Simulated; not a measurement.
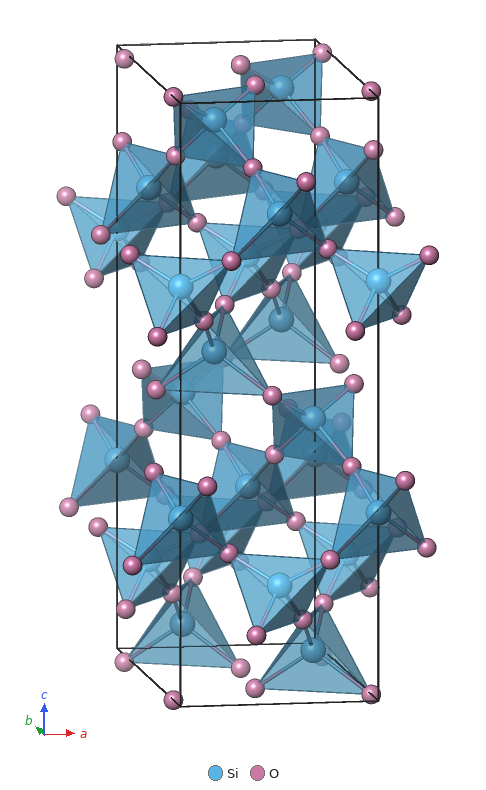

Structure drawing (polyhedral), viewed slightly off an axis. The conventional unit cell is drawn as a box. Some neighbours outside the box are added.

SiO2, space group Fdd2 (No. 43), a = 5.15 Å, b = 9.31 Å, c = 15.66 Å, α = 90.00°, β = 90.00°, γ = 90.00°.

Method used: DFT r2SCAN, scalar-relativistic, plane waves, PAW. It ran with an energy cutoff of 500 eV, k-points about 0.24 Å⁻¹ apart, Gaussian smearing of 0.02 eV, no spin polarisation.

Question: What does the calculation say: metal or gapped?

Answer: An insulator at this level, with a gap of 4.37 eV on the k-mesh (the true edges may lie between mesh points, so the gap can be somewhat smaller).

Question: State the hydrostatic pressure.

Answer: The computed pressure is -19.1 GPa (stretched: it would shrink). The stress isn't hydrostatic: its largest component is 21.8 GPa in size.

Origin of the cell: a structure listed in the Materials Project. The cell was then strained or its atoms displaced on purpose. It was the input of a calculation with the program.

At this level of theory the cell isn't at rest (stretched, at -19 GPa and forces up to 5.1 eV/Å), so its distances can differ from those at equilibrium, the more so the softer the solid.

The r2SCAN single point behind this (12 atoms in its input) took 25 s of wall time on 2 threads of Intel Xeon 6975P-C (Granite Rapids), with a peak memory of 1.3 GiB. Command: `dft run input.yaml --threads 2 --pin off --max-ram 3584MiB --backend cpu --events-out ev --progress --plain --runs-dir out`. The host was shared with other jobs. The program was a development build.
